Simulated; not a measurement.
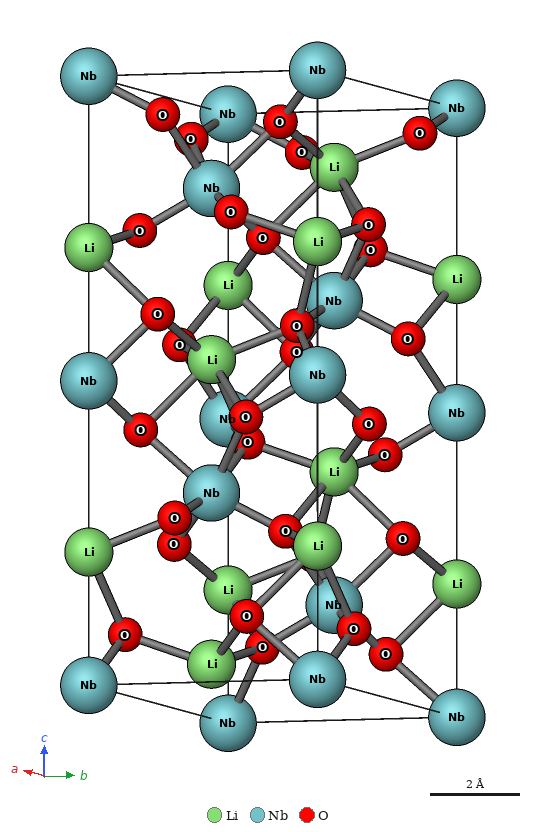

Crystal structure, ball-and-stick style, seen from a general direction. One conventional unit cell is framed, with atoms on its boundary repeated.

LiNbO₃, space group R3c (No. 161), a = 5.19 Å, b = 5.19 Å, c = 14.01 Å, α = 90.00°, β = 90.00°, γ = 120.00°.

The numbers come from an electronic-structure code, DFT PBE, scalar-relativistic, plane waves, PAW, using plane-wave cutoff 420 eV, k-points about 0.24 Å⁻¹ apart, Gaussian smearing of 0.02 eV, no spin polarisation.

Question: How large a gap does the method give, if there is one?

Answer: An insulator at this level, with a gap of 3.57 eV on the k-mesh (the true edges may lie between mesh points, so the gap can be somewhat smaller).

It goes back to a measured structure from the Crystallography Open Database. Earlier steps of the study may have refined or changed the cell and positions. A calculation with the program used it as input.

Time and hardware: a run of the calculation behind this (10 atoms in its input, 2 SCF iterations) took 22 s (wall time) on 2 threads of Intel Xeon at 2.5 GHz (Skylake/Cascade Lake), with a peak memory of 0.43 GiB. The host was shared, and the program was a development build.
